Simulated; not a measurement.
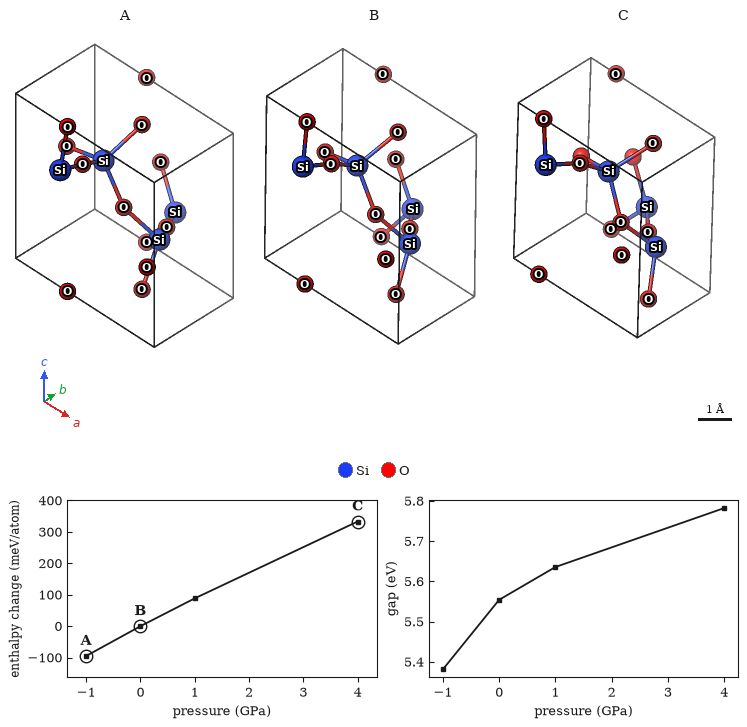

Members of a series of calculations on crystalline SiO$_{2}$ (set up in P2_1), marked on the first curve. The picture is a ball-and-stick view of the cell of the calculation, seen slightly off an axis.

Level of theory: DFT LDA, scalar-relativistic, plane waves, PAW. (plane-wave cutoff 420 eV; k-point mesh 6 × 4 × 6; occupations gaussian; smearing width 0.02 eV; no spin polarisation)

How does the crystal respond to pressure?

Answer. The structure is relaxed at several pressures. A (pressure −1.0 GPa): enthalpy change −94.8 meV/atom, volume 15.84 Å³ per atom, gap 5.38 eV. B (pressure 0.0 GPa): enthalpy change 0.0 meV/atom, volume 14.61 Å³ per atom, gap 5.55 eV. C (pressure 4.0 GPa): enthalpy change 333 meV/atom, volume 12.48 Å³ per atom, gap 5.78 eV. The rest compares A with C. The volume changes by −21.2 %, with a 5.083 → 4.538 Å (−10.7 %), b 8.432 → 7.725 Å (−8.4 %), c 5.112 → 4.836 Å (−5.4 %), β 119.8° → 118.0°. Among the bonded contacts that change: O–Si 1.605 → 1.591 to 1.610 Å.

Time and hardware: 4 of the runs behind this (inputs of 12 atoms) needed 41 s to 14 min of wall time each, on 2 threads of AMD EPYC 7R43 (Zen 3) or Intel Xeon at 2.5 GHz (Skylake/Cascade Lake). Among them: LDA cell relaxation, 41 s. The hosts were shared, so the times are rough. The program was a development build.
